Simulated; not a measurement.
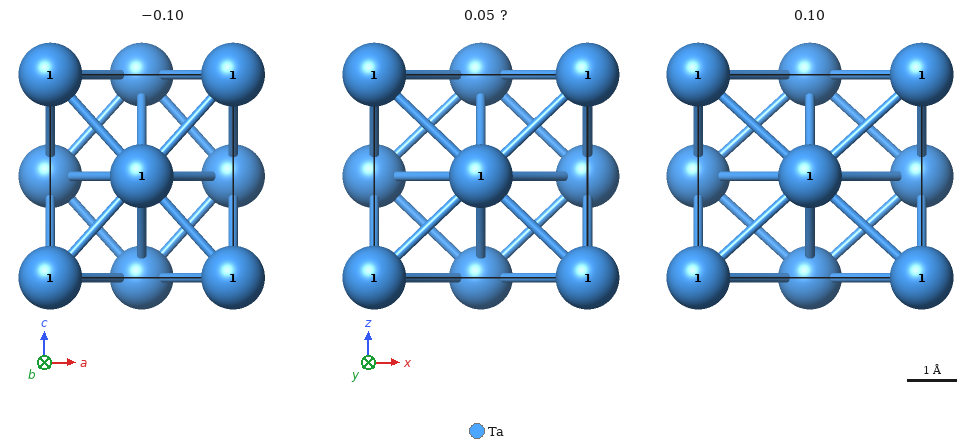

Energy scan for crystalline Ta (Fm-3m), in which the cell is strained along x alone, with the atoms kept at their fractional coordinates. x, y and z are the Cartesian axes of the input. The picture is a ball-and-stick view of the conventional cell (4 times the calculation's cell), seen along the b axis. Lengths and directions refer to the drawn axes.

Computed with DFT PBEsol, scalar-relativistic, plane waves, PAW. (plane-wave cutoff 420 eV; k-point mesh 20 × 20 × 20; occupations gaussian; smearing width 0.15 eV; no spin polarisation). Energies (free energies at the smearing named) are counted from the cell as listed in its source, which wasn't relaxed.

| strain | E − E(ref) (meV/atom) |
| --- | --- |
| −0.1000 | −30.3 |
| −0.0750 | −30.7 |
| −0.0500 | −24.0 |
| −0.0250 | −14.0 |
| 0.0000 | 0.0 |
| 0.0250 | 21.4 |
| 0.0500 | ? |
| 0.0750 | 88.6 |
| 0.0875 | 110.4 |
| 0.1000 | 134.4 |

**Estimate the missing energy from the other rows, and compare with the calculation.**

A straight line between the two neighbours gives 55.0 meV/atom. A cubic through the four nearest rows (0.0000, 0.0250, 0.0750, 0.0875) gives, with Lagrange weights, (−0.1429)(0.0) + (0.6000)(21.4) + (1.0000)(88.6) + (−0.4571)(110.4) = 51.0 meV/atom. The calculation gives 51.0 meV/atom, so the cubic is right to the digits shown and the straight line 4.0 meV/atom too high, as the curve bends upwards here.

The whole profile:

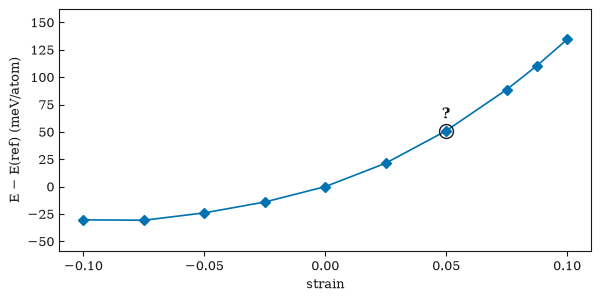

Time and hardware: 10 of the runs behind this (PBEsol single point) needed 4.2 to 16 s of wall time each (median 13 s), on one thread of Arm Neoverse V1 or Intel Xeon at 2.5 GHz (Skylake/Cascade Lake). Launch command: `dft run input.yaml --threads 1 --pin off --max-ram 2560MiB --backend cpu --events-out ev --progress --plain --runs-dir out`. The hosts were shared, so the times are rough. The program was a development build.
